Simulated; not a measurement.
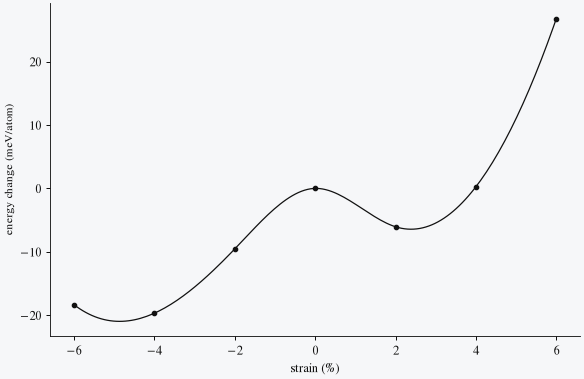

Plotted: energy change against strain for TiRh, space group Pm-3m (No. 221).

The given structure:
```xyz
2
Lattice="3.0708 0.0000 0.0000 0.0000 3.0708 0.0000 0.0000 0.0000 3.0708" Properties=species:S:1:pos:R:3 pbc="T T T"
Ti    1.5354    1.5354    1.5354
Rh    0.0000    0.0000    0.0000
```

Calculation: energy, stress and cell of a relaxed crystal along a series of strains, atoms and what the cell freedom names relaxed within the symmetry; stress is positive in compression; plane waves with PAW datasets, Γ-centred k mesh; energies extrapolated to zero smearing. Level: PBEsol, no spin polarisation.

| setting | value |
| --- | --- |
| wave cutoff | 420 eV |
| k mesh | 14×14×14 |
| occupations | Gaussian |
| smearing width | 0.1 eV |
| strain kind | biaxial in the ab plane |
| cell freedom | length and tilt of c free |

From this curve and the settings, what does the calculation give for the volume change, c/a and stress xx at the same points?

The volume change goes from −1.11 % at strain −6 % to 3.87 % at 6 %, not monotonically. The c/a falls from 1.1906 at strain −6 % to 0.8721 at 6 %. The stress xx goes from 2.53 GPa at strain −6 % to −10.17 GPa at 6 %, not monotonically, and changes sign near −5 %, 0 % and 2 %.

```tsv
strain (%)	volume change (%)	c/a	stress xx (GPa)
-6	-1.11	1.1906	2.53
-4	0.23	1.1329	-1.67
-2	1.03	1.0734	-3.54
0	0.00	1.0000	0.00
2	-0.34	0.9391	1.02
4	1.66	0.9037	-4.73
6	3.87	0.8721	-10.17
```

Keep in mind: given cell is unstable to this strain.

Wall times with 2 atoms in the input: PBEsol single point, 3.5 s; PBEsol cell relaxation (6 runs), 31 to 49 s each. They ran on one thread (processor not recorded). This isn't a like-for-like benchmark. The program was a development build.
